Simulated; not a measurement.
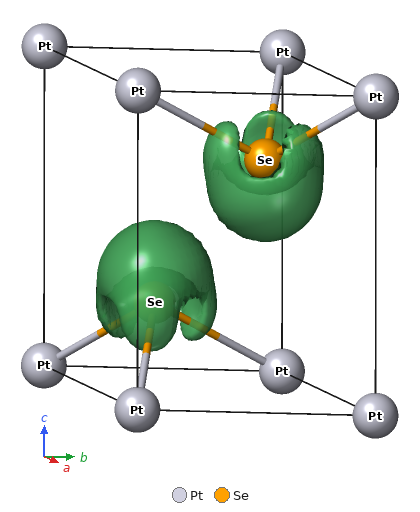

*PtSe₂. Isosurface of the ELF at 0.75 (green), seen slightly off an axis. Only the valence region is drawn (cores and ρ < 0.01 e/Å³ removed). Sticks mark near contacts.*

Space group P-1; changed on purpose from its base cell (strain +0.0050 x Voigt [0, 0, 0, 0, 1, 0], atoms carried along); not relaxed (largest force 0.6 eV/Å); computed pressure about 7 GPa in this cell.

Level of theory: DFT PBE, scalar-relativistic, plane waves, PAW.

In a PAW calculation such maps are meaningful between the atoms, not at the nuclei.

The calculation's input:

```
crystal:
  lattice:
    - [3.7240006046, 0.0, 0.0093100015]
    - [-1.8620003023, 3.2250791273, -0.0046550008]
    - [0.012655, 0.0, 5.062]
  atoms:
    - { symbol: Pt, position: [0.0, 0.0, 0.0] }
    - { symbol: Se, position: [0.3333333333, 0.6666666667, 0.25] }
    - { symbol: Se, position: [0.6666666667, 0.3333333333, 0.75] }
basis:
  ecutwfc: 420
kpoints:
  mp_grid: { grid: [12, 12, 10] }
hamiltonian:
  xc: pbe
scf:
  occupations: { method: gaussian, width: 0.15 }
output:
  forces: true
  stress: true
  eigenvalues: true
  write_density: true
  write_potential: true
  elf: true
  volumetric_format: npy
```

Command:

```sh
dft run input.yaml --threads 1 --pin off --max-ram 2560MiB --backend cpu --events-out ev --progress --plain --runs-dir out
```

Below, planes, directions and counts refer to the conventional cell (a = 3.72 Å, b = 3.72 Å, c = 5.06 Å, α = 89.86°, β = 89.71°, γ = 60.00°).

What do the ELF domains correspond to?

At this value the surface marks out two regions wrapped around Se (the valence shell of each), counted in one cell of 3 atoms. Any copies at cell faces, edges or corners count once.

Values along some short contacts:
Pt–Se (2.49 Å): the ELF is about 0.50 at the midpoint.

Metal or insulator at this level of theory?

It has no gap at the Fermi level in this calculation; for some compounds with open d or f shells that is a failure of the functional, or of the magnetic order tried, and not a property.

The PBE single point behind this (3 atoms in its input) took 44 s on one thread of Intel Xeon Platinum 8488C (Sapphire Rapids), with a peak memory of 1.1 GiB. The host was shared, and the program was a development build.
